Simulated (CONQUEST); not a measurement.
**Molecular dynamics of ZnSe (part 4 of 4)**

Continued. System: ZnSe (4 atoms in the cell). Method: Kohn-Sham DFT of a periodic cell, PBEsol, PseudoDojo NC PBEsol, no spin polarisation (CONQUEST 1.3); 5×5×4 k-mesh, fermi-dirac of 0.05 eV. The structure derives from an entry of the Crystallography Open Database.

Geometry of the input (Å; fractional positions):
```
4.0076  0.0000  0.0000
0.0000  4.0076  0.0000
0.0000  0.0000  5.6676
Se 0.0170  0.5004  0.2314
Se 0.5170  0.0004  0.7314
Zn 0.4959  0.5007  0.5024
Zn 0.9959  0.0007  0.0024
```

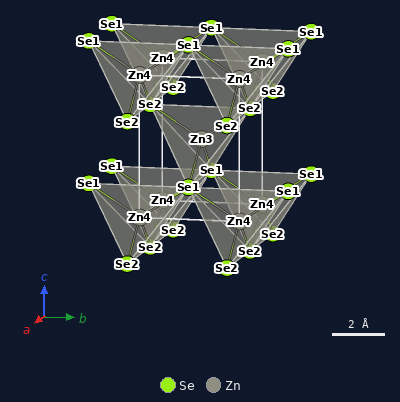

Fig. 1: The geometry at step 10 of the log (polyhedral view of the cell of the calculation, seen slightly off an axis; polyhedra are completed across the faces of the cell; atoms are numbered from 1 in the order of the input).

**The program's output, continued**
```
      PulayMixSC: Starting Pulay mixing, A_up =  0.200 A_dn =  0.200
      PulayMixSC: Spin non-polarised calculation.
          Harris-Foulkes Energy            :      -660.080862618922311 Ha
      PulayMixSC: Pulay iteration     1 residual:              0.10019E-04
          Harris-Foulkes Energy            :      -660.080861286024970 Ha
      PulayMixSC: Pulay iteration     2 residual:              0.63680E-05
      PulayMixSC: Reached SCF tolerance of  0.63680E-05 after      2 iterations
      | Number of electrons      =        72.000008
      |* Harris-Foulkes energy   =      -660.080861286024970 Ha
      |* DFT total energy        =      -660.080860284309438 Ha

      force: Maximum force :        0.03001920(Ha/a0) on atom         1 in x direction
      force: Force Residual:        0.02174451 Ha/a0
      force: Total stress:         -1.28879243    -2.76182075    -2.81873072 GPa
      force: Average pressure:      2.28978130 GPa

      get_E_and_F: Change in energy during last step of electronic optimisation:  0.13329E-05
    integrate_pt: second call

    MD step:     20 KE:         0.01019904 Ha IntEnergy:        -660.08086129 Ha TotalEnergy:        -660.07066225 Ha
    Ionic temperature       :    536.77477719 K
    Maximum force:               0.03001920 Ha/a0
    Force Residual:              0.02174451 Ha/a0
    Energy change:               0.00050377 Ha
    Conserved quantity H'   :   -660.07556775 Ha
    Components of conserved quantity
    Kinetic energy          :      0.01019904 Ha
    Potential energy        :   -660.08086129 Ha
    SVR energy              :     -0.00638050 Ha

      Simulation cell dimensions:     7.5733 a0 x     7.5733 a0 x    10.7102 a0

      Atomic coordinates (a0)
         Atom         X         Y         Z  Species
            1    0.4089    3.7968    2.4573        1
            2    3.7991    7.5201    7.9251        1
            3    3.5974    3.8449    5.3646        2
            4    7.5024    0.0101   10.6673        2
    get_T_and_KE: KE:     0.011674 Ha
    get_T_and_KE: T:    614.402444 K
    get_P_and_stress:  P:     2.662535 GPa
    get_P_and_stress: PV:     0.000000 Ha
    write_md_data: starting

    BIBLIOGRAPHY: Please consider citing the following references in the conquest.bib file

    CONQUEST:         Bowler2002pt, Miyazaki2004, Nakata2020
    Basis:            Bowler2019
    DM:               Bowler:2006xr
    Pseudopotentials: Hamann2013, Bowler2019
    MD:               Arita2014,
    XC references from LibXC:
```

**File coords.dat**
```
    7.5732633803     0.0000000000     0.0000000000
    0.0000000000     7.5732633803     0.0000000000
    0.0000000000     0.0000000000    10.7102117839
4
  0.1285182796   3.7893429184   2.4785679212 1 T T T
  3.9151499697   0.0027112283   7.8336738132 1 T T T
  3.7555548038   3.7917398563   5.3805587103 2 T T T
  7.5421864940   0.0051081661   0.0254528183 2 T T T
```

**File coord_next.dat**
```
      7.57326338030000024      0.00000000000000000      0.00000000000000000
      0.00000000000000000      7.57326338030000024      0.00000000000000000
      0.00000000000000000      0.00000000000000000     10.71021178390000017
       4
      0.40892809224716781      3.79680791015604102      2.45728631792500307     1  T  T  T
      3.79912332238662742      7.52012941260478307      7.92506931668262826     1  T  T  T
      3.59742173236373830      3.84489352604912327      5.36462872187701389     2  T  T  T
      7.50244551345162858      0.01005766400553610     10.66728234328196834     2  T  T  T
```

**Trajectory as extended XYZ (Å, eV, eV/Å), 21 frames, from step=0 to step=20**
```
4
Lattice="4.0076 0.0000 0.0000 0.0000 4.0076 0.0000 0.0000 0.0000 5.6676" Properties=species:S:1:pos:R:3:forces:R:3 step=0 time_fs=0.0 energy=-17961.90177 temperature=600.0 pressure_GPa=0.36
Se    0.0680    2.0052    1.3116   -0.3148   0.0103   0.6568
Se    2.0718    0.0014    4.1454   -0.3148   0.0103   0.6568
Zn    1.9874    2.0065    2.8473    0.3684  -0.0207  -0.6778
Zn    3.9912    0.0027    0.0135    0.3684  -0.0207  -0.6778
4
Lattice="4.0076 0.0000 0.0000 0.0000 4.0076 0.0000 0.0000 0.0000 5.6676" Properties=species:S:1:pos:R:3:forces:R:3 step=1 time_fs=1.0 energy=-17961.89868 temperature=796.9 pressure_GPa=1.94
Se    0.0748    2.0054    1.3106   -0.1011   0.0118   0.6668
Se    2.0696    0.0000    4.1469   -0.3110  -0.0578   0.6865
Zn    1.9831    2.0079    2.8475    0.4644  -0.0696  -0.6518
Zn    3.9899    0.0028    0.0126    0.3751  -0.0231  -0.6645
4
Lattice="4.0076 0.0000 0.0000 0.0000 4.0076 0.0000 0.0000 0.0000 5.6676" Properties=species:S:1:pos:R:3:forces:R:3 step=2 time_fs=2.0 energy=-17961.89454 temperature=735.9 pressure_GPa=1.97
Se    0.0827    2.0055    1.3096   -0.2803   0.0024   0.6833
Se    2.0669    4.0060    4.1487   -0.2757   0.0130   0.6367
Zn    1.9782    2.0096    2.8477    0.5423  -0.1092  -0.6281
Zn    3.9886    0.0029    0.0116    0.3575  -0.0201  -0.6474
4
Lattice="4.0076 0.0000 0.0000 0.0000 4.0076 0.0000 0.0000 0.0000 5.6676" Properties=species:S:1:pos:R:3:forces:R:3 step=3 time_fs=3.0 energy=-17961.88998 temperature=880.4 pressure_GPa=2.06
Se    0.0902    2.0057    1.3087   -0.3328   0.0055   0.6282
Se    2.0643    4.0044    4.1505   -0.2845   0.0427   0.6506
Zn    1.9735    2.0111    2.8477    0.5619  -0.1271  -0.6087
Zn    3.9873    0.0031    0.0105    0.3702  -0.0247  -0.6330
4
Lattice="4.0076 0.0000 0.0000 0.0000 4.0076 0.0000 0.0000 0.0000 5.6676" Properties=species:S:1:pos:R:3:forces:R:3 step=4 time_fs=4.0 energy=-17961.88432 temperature=794.4 pressure_GPa=2.03
Se    0.0985    2.0059    1.3077   -0.3421  -0.0002   0.6712
Se    2.0614    4.0027    4.1525   -0.2638   0.0488   0.6162
Zn    1.9685    2.0128    2.8477    0.6276  -0.1689  -0.5738
Zn    3.9859    0.0032    0.0092    0.3650  -0.0228  -0.6135
4
Lattice="4.0076 0.0000 0.0000 0.0000 4.0076 0.0000 0.0000 0.0000 5.6676" Properties=species:S:1:pos:R:3:forces:R:3 step=5 time_fs=5.0 energy=-17961.87825 temperature=733.0 pressure_GPa=2.03
Se    0.1063    2.0061    1.3069   -0.5138  -0.0032   0.5855
Se    2.0586    4.0011    4.1545   -0.2485   0.1179   0.6163
Zn    1.9637    2.0144    2.8476    0.6542  -0.1924  -0.5505
Zn    3.9847    0.0033    0.0078    0.3587  -0.0241  -0.5951
4
Lattice="4.0076 0.0000 0.0000 0.0000 4.0076 0.0000 0.0000 0.0000 5.6676" Properties=species:S:1:pos:R:3:forces:R:3 step=6 time_fs=6.0 energy=-17961.87184 temperature=751.0 pressure_GPa=2.07
Se    0.1137    2.0063    1.3062   -0.4836  -0.0037   0.6358
Se    2.0558    3.9995    4.1566   -0.2504   0.1103   0.5801
Zn    1.9593    2.0159    2.8474    0.6922  -0.2198  -0.5115
Zn    3.9835    0.0034    0.0064    0.3638  -0.0246  -0.5747
4
Lattice="4.0076 0.0000 0.0000 0.0000 4.0076 0.0000 0.0000 0.0000 5.6676" Properties=species:S:1:pos:R:3:forces:R:3 step=7 time_fs=7.0 energy=-17961.86481 temperature=860.5 pressure_GPa=2.18
Se    0.1213    2.0064    1.3055   -0.6173  -0.0105   0.5168
Se    2.0529    3.9980    4.1587   -0.2181   0.1625   0.6310
Zn    1.9548    2.0175    2.8471    0.7366  -0.2509  -0.4748
Zn    3.9824    0.0036    0.0049    0.3506  -0.0222  -0.5528
4
Lattice="4.0076 0.0000 0.0000 0.0000 4.0076 0.0000 0.0000 0.0000 5.6676" Properties=species:S:1:pos:R:3:forces:R:3 step=8 time_fs=8.0 energy=-17961.85661 temperature=816.5 pressure_GPa=2.18
Se    0.1293    2.0067    1.3049   -0.6787  -0.0099   0.5774
Se    2.0498    3.9963    4.1611   -0.2198   0.1919   0.5135
Zn    1.9500    2.0191    2.8468    0.7598  -0.2715  -0.4415
Zn    3.9812    0.0037    0.0032    0.3515  -0.0255  -0.5320
4
Lattice="4.0076 0.0000 0.0000 0.0000 4.0076 0.0000 0.0000 0.0000 5.6676" Properties=species:S:1:pos:R:3:forces:R:3 step=9 time_fs=9.0 energy=-17961.84803 temperature=823.9 pressure_GPa=2.21
Se    0.1371    2.0069    1.3043   -0.7554  -0.0159   0.4650
Se    2.0467    3.9947    4.1635   -0.1965   0.2255   0.5696
Zn    1.9455    2.0206    2.8463    0.8021  -0.2981  -0.3991
Zn    3.9800    0.0038    0.0014    0.3446  -0.0267  -0.5077
4
Lattice="4.0076 0.0000 0.0000 0.0000 4.0076 0.0000 0.0000 0.0000 5.6676" Properties=species:S:1:pos:R:3:forces:R:3 step=10 time_fs=10.0 energy=-17961.83875 temperature=820.4 pressure_GPa=2.25
Se    0.1450    2.0071    1.3038   -0.8131  -0.0177   0.4893
Se    2.0435    3.9931    4.1660   -0.1889   0.2508   0.4893
Zn    1.9410    2.0222    2.8458    0.8458  -0.3243  -0.3590
Zn    3.9789    0.0040    5.6671    0.3422  -0.0267  -0.4802
4
Lattice="4.0076 0.0000 0.0000 0.0000 4.0076 0.0000 0.0000 0.0000 5.6676" Properties=species:S:1:pos:R:3:forces:R:3 step=11 time_fs=11.0 energy=-17961.82881 temperature=806.8 pressure_GPa=2.28
Se    0.1527    2.0073    1.3033   -0.8843  -0.0217   0.3987
Se    2.0403    3.9916    4.1686   -0.1693   0.2798   0.5160
Zn    1.9366    2.0236    2.8453    0.8959  -0.3478  -0.3134
Zn    3.9779    0.0041    5.6652    0.3347  -0.0270  -0.4548
4
Lattice="4.0076 0.0000 0.0000 0.0000 4.0076 0.0000 0.0000 0.0000 5.6676" Properties=species:S:1:pos:R:3:forces:R:3 step=12 time_fs=12.0 energy=-17961.81827 temperature=879.4 pressure_GPa=2.36
Se    0.1604    2.0075    1.3029   -0.8896  -0.0245   0.4446
Se    2.0370    3.9900    4.1713   -0.1674   0.2820   0.4542
Zn    1.9323    2.0251    2.8446    0.9535  -0.3709  -0.2599
Zn    3.9769    0.0042    5.6631    0.3325  -0.0275  -0.4221
4
Lattice="4.0076 0.0000 0.0000 0.0000 4.0076 0.0000 0.0000 0.0000 5.6676" Properties=species:S:1:pos:R:3:forces:R:3 step=13 time_fs=13.0 energy=-17961.80645 temperature=853.3 pressure_GPa=2.42
Se    0.1684    2.0077    1.3024   -1.0372  -0.0305   0.2923
Se    2.0335    3.9884    4.1741   -0.1346   0.3364   0.4725
Zn    1.9279    2.0266    2.8440    1.0091  -0.3904  -0.2100
Zn    3.9758    0.0044    5.6609    0.3185  -0.0285  -0.3944
4
Lattice="4.0076 0.0000 0.0000 0.0000 4.0076 0.0000 0.0000 0.0000 5.6676" Properties=species:S:1:pos:R:3:forces:R:3 step=14 time_fs=14.0 energy=-17961.79401 temperature=703.9 pressure_GPa=2.37
Se    0.1762    2.0079    1.3021   -1.0779  -0.0323   0.3056
Se    2.0301    3.9869    4.1770   -0.1306   0.3499   0.4024
Zn    1.9237    2.0280    2.8432    1.0662  -0.4085  -0.1602
Zn    3.9748    0.0045    5.6586    0.3153  -0.0294  -0.3621
4
Lattice="4.0076 0.0000 0.0000 0.0000 4.0076 0.0000 0.0000 0.0000 5.6676" Properties=species:S:1:pos:R:3:forces:R:3 step=15 time_fs=15.0 energy=-17961.78201 temperature=688.8 pressure_GPa=2.41
Se    0.1833    2.0082    1.3018   -1.1350  -0.0379   0.1951
Se    2.0268    3.9855    4.1797   -0.1115   0.3658   0.4595
Zn    1.9199    2.0293    2.8425    1.1348  -0.4274  -0.1025
Zn    3.9739    0.0047    5.6564    0.3056  -0.0288  -0.3307
4
Lattice="4.0076 0.0000 0.0000 0.0000 4.0076 0.0000 0.0000 0.0000 5.6676" Properties=species:S:1:pos:R:3:forces:R:3 step=16 time_fs=16.0 energy=-17961.76942 temperature=682.5 pressure_GPa=2.48
Se    0.1903    2.0084    1.3014   -1.2588  -0.0417   0.1995
Se    2.0236    3.9842    4.1824   -0.0894   0.4019   0.3216
Zn    1.9163    2.0305    2.8418    1.1823  -0.4371  -0.0619
Zn    3.9731    0.0048    5.6542    0.2955  -0.0288  -0.3032
4
Lattice="4.0076 0.0000 0.0000 0.0000 4.0076 0.0000 0.0000 0.0000 5.6676" Properties=species:S:1:pos:R:3:forces:R:3 step=17 time_fs=17.0 energy=-17961.75622 temperature=658.2 pressure_GPa=2.52
Se    0.1972    2.0086    1.3012   -1.3191  -0.0452   0.0848
Se    2.0202    3.9829    4.1853   -0.0727   0.4147   0.3734
Zn    1.9128    2.0316    2.8411    1.2423  -0.4490  -0.0032
Zn    3.9723    0.0049    5.6519    0.2896  -0.0285  -0.2751
4
Lattice="4.0076 0.0000 0.0000 0.0000 4.0076 0.0000 0.0000 0.0000 5.6676" Properties=species:S:1:pos:R:3:forces:R:3 step=18 time_fs=18.0 energy=-17961.74257 temperature=608.4 pressure_GPa=2.54
Se    0.2039    2.0088    1.3009   -1.3624  -0.0491   0.1462
Se    2.0169    3.9817    4.1881   -0.0608   0.4185   0.2717
Zn    1.9095    2.0327    2.8403    1.3087  -0.4627   0.0558
Zn    3.9715    0.0051    5.6496    0.2770  -0.0270  -0.2392
4
Lattice="4.0076 0.0000 0.0000 0.0000 4.0076 0.0000 0.0000 0.0000 5.6676" Properties=species:S:1:pos:R:3:forces:R:3 step=19 time_fs=19.0 energy=-17961.72883 temperature=562.1 pressure_GPa=2.58
Se    0.2103    2.0090    1.3006   -1.4977  -0.0532  -0.0556
Se    2.0136    3.9806    4.1910   -0.0252   0.4547   0.3186
Zn    1.9065    2.0337    2.8396    1.3666  -0.4697   0.1079
Zn    3.9708    0.0052    5.6472    0.2631  -0.0244  -0.2151
4
Lattice="4.0076 0.0000 0.0000 0.0000 4.0076 0.0000 0.0000 0.0000 5.6676" Properties=species:S:1:pos:R:3:forces:R:3 step=20 time_fs=20.0 energy=-17961.71512 temperature=614.4 pressure_GPa=2.66
Se    0.2164    2.0092    1.3003   -1.5436  -0.0555  -0.0138
Se    2.0104    3.9795    4.1938   -0.0128   0.4592   0.2159
Zn    1.9037    2.0346    2.8388    1.4161  -0.4764   0.1573
Zn    3.9701    0.0053    5.6449    0.2545  -0.0251  -0.1863
```

**Results in brief**

```csv
quantity,value
outcome,finished
mean temperature over the second half,716 K
trajectory,"21 frames kept, 20 fs"
space group of the start (tolerance 0.01 Å),Cm (8)
electrons treated,72
potential energy (free energy of the electrons) (last step),−17961.7153 eV
Fermi energy of the self-consistent step (last step),−4.168 eV
gap on the k-point mesh (last step),1.20 eV
final volume (last step),91.03 Å³
hardware,"1 thread of AMD EPYC (Zen 3), 192 GiB of memory available, shared host"
wall time,6.4 min
peak memory,0.59 GiB
```

**Remarks**

Settings chosen away from the usual ones: SC.LinearMixingFactor set to 0.2. So short a trajectory is not equilibrated.
